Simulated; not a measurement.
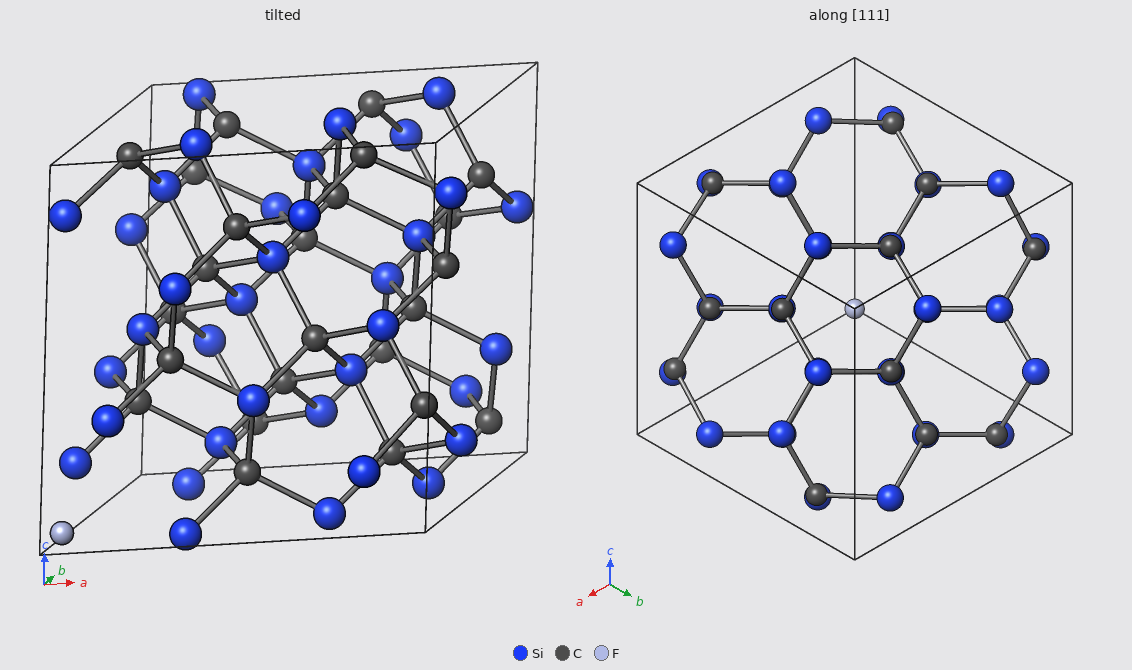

A ball-and-stick rendering, viewed slightly off an axis and along [111]. The edges of the simulation cell are marked.

Explain the picture.

It has the composition Si24C24F. The symmetry is that of R3 (No. 146), on a rhombohedral (trigonal R) lattice. There are 49 atoms in the cell: 24 Si, 24 C, 1 F. The coordination shell of C holds four Si in a tetrahedral arrangement. The neighbours of F are three Si in a trigonal pyramidal arrangement. Counting atoms within bonding range gives coordination numbers of Si 4 to 5 (mean 4.1). The bonds build a three-dimensional framework.

It goes back to a structure listed in the Materials Project, repeated into a supercell with a point defect put in. The atoms were relaxed in a fixed cell with the program, DFT PBE, scalar-relativistic, plane waves, PAW.

Run time: a run of the PBE relaxation behind this (49 atoms in its input) needed 26 s of wall time on 4 threads of Arm Neoverse V1, with a peak memory of 1 GiB. The host was shared with other jobs. The program was a development build.
